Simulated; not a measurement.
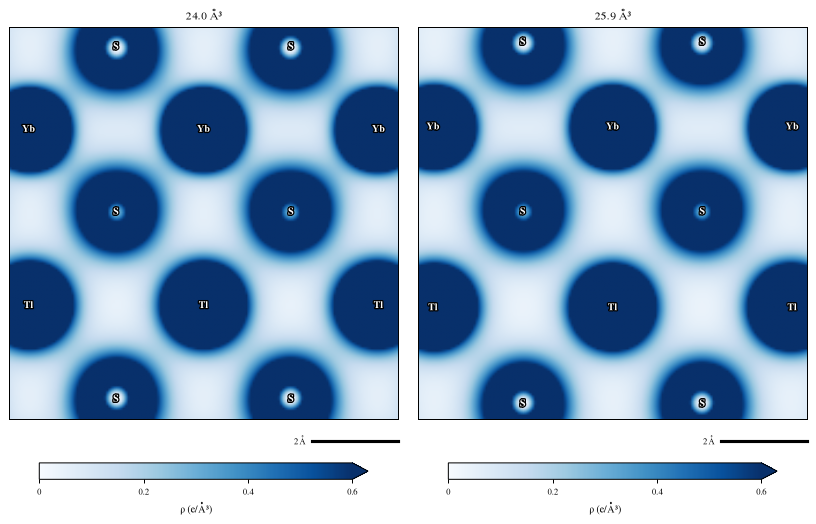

YbTlS2. The valence charge density (pseudo) of cells scaled evenly to different volumes (given per atom above each panel), on the (110) plane of each (indices in the axes of the cell below), at one length scale and on one colour scale.

A structure from a database of computed crystals, not necessarily the ambient phase; no Hubbard U on the f states and no spin–orbit coupling; spin-polarised.

Computed with Kohn-Sham DFT of a periodic cell, PBEsol, built-in PAW.

In a PAW calculation such maps are meaningful between the atoms, not at the nuclei.

The largest cell:

```cif
data_structure
_symmetry_space_group_name_H-M 'P 1'
_symmetry_Int_Tables_number 1
_cell_length_a 4.1719
_cell_length_b 7.2942
_cell_length_c 4.1719
_cell_angle_alpha 106.617
_cell_angle_beta 60.000
_cell_angle_gamma 106.617
_cell_volume 103.78
loop_
_atom_site_label
_atom_site_type_symbol
_atom_site_fract_x
_atom_site_fract_y
_atom_site_fract_z
_atom_site_occupancy
Tl1 Tl 0.50000 0.50000 0.50000 1
Yb1 Yb 0.00000 0.00000 0.00000 1
S1 S 0.74229 0.22686 0.74229 1
S2 S 0.25771 0.77314 0.25771 1
```

| volume (Å³/atom) | Yb–S contact in the plane (Å) | ρ at its midpoint (e/Å³) | pressure (GPa) | largest moment (μB) | 
| --- | --- | --- | --- | --- |
| 23.99 | 2.797 | 0.264 | −1.1 | 0.34 | 
| 25.46 | 2.853 | ? | ? | ? | 
| 25.95 | 2.871 | 0.233 | −4.7 | 0.35 | 

### Estimate the missing row, and compare with the calculation.

Over the known rows ln ρ falls by 1.69 per Å of Yb–S distance (the line through the two), which gives 0.240 e/Å³ at 2.853 Å; the calculation gives 0.240 e/Å³. For the pressure, a straight line in volume between the neighbouring rows gives −3.8 GPa; the calculation gives −3.9. For the largest moment, a straight line in volume between the neighbouring rows gives 0.35 μB; the calculation gives 0.35.

Run times: 3 timed runs behind this (PBEsol single point; inputs of 4 atoms) needed 33 to 37 s of wall time each, on one thread of Intel Xeon at 2.3 GHz. Launch command: `dft run input.yaml --threads 1 --pin off --max-ram 3584MiB --backend cpu --events-out ev --progress --plain --runs-dir out`. The hosts were shared, and the program was a development build.
